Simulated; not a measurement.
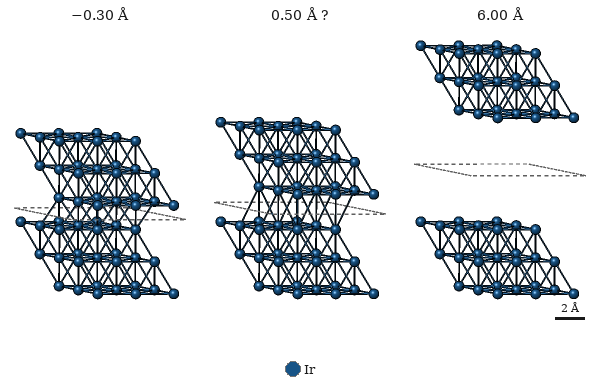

Energy scan for solid Ir (Fm-3m), in which the crystal is pulled apart rigidly along the normal of the (1 1 1) plane of the conventional cell, at a cut between a plane of Ir below and one of Ir above, 2.22 Å apart. One cut stands in each cell, which starts 13.3 Å high; nothing is relaxed, and the dashed outline marks the cut. Style: ball-and-stick. Shown: the layers on both sides of the cut, from the side, nearly along the cut plane.

Level of theory: DFT PBEsol, scalar-relativistic, plane waves, PAW. (plane-wave cutoff 420 eV; k-point mesh 20 × 20 × 4; occupations gaussian; smearing width 0.15 eV; no spin polarisation). Energies (free energies at the smearing named) are counted from the cell as listed in its source, which wasn't relaxed.

```json
{"opening (Å)": "−0.30", "ΔE per area (J/m²)": "1.59"}
{"opening (Å)": "−0.15", "ΔE per area (J/m²)": "0.30"}
{"opening (Å)": "0.00", "ΔE per area (J/m²)": "0.00"}
{"opening (Å)": "0.25", "ΔE per area (J/m²)": "0.63"}
{"opening (Å)": "0.50", "ΔE per area (J/m²)": "?"}
{"opening (Å)": "0.75", "ΔE per area (J/m²)": "2.80"}
{"opening (Å)": "1.00", "ΔE per area (J/m²)": "3.65"}
{"opening (Å)": "1.50", "ΔE per area (J/m²)": "4.70"}
{"opening (Å)": "2.00", "ΔE per area (J/m²)": "5.19"}
{"opening (Å)": "3.00", "ΔE per area (J/m²)": "5.46"}
{"opening (Å)": "4.50", "ΔE per area (J/m²)": "5.50"}
{"opening (Å)": "6.00", "ΔE per area (J/m²)": "5.50"}
```

Fill in the missing row.

Answer. A straight line between the two neighbours gives 1.71 J/m². A cubic through the four nearest rows (0.00, 0.25, 0.75, 1.00) gives, with Lagrange weights, (−0.1667)(0.00) + (0.6667)(0.63) + (0.6667)(2.80) + (−0.1667)(3.65) = 1.68 J/m². The calculation gives 1.74 J/m², so the cubic is 0.06 J/m² too low and the straight line 0.03 J/m² too low, as the curve bends downwards here.

The whole profile:

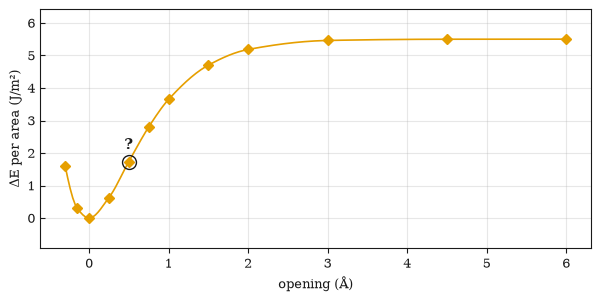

Time and hardware: 12 of the runs behind this (PBEsol single point; inputs of 6 atoms) needed 11 to 29 s of wall time each (median 16 s), on 2 threads of AMD EPYC 7R43 (Zen 3). Launch command: `dft run input.yaml --threads 2 --pin off --max-ram 5120MiB --backend cpu --events-out ev --progress --plain --runs-dir out`. The hosts were shared, and the program was a development build.
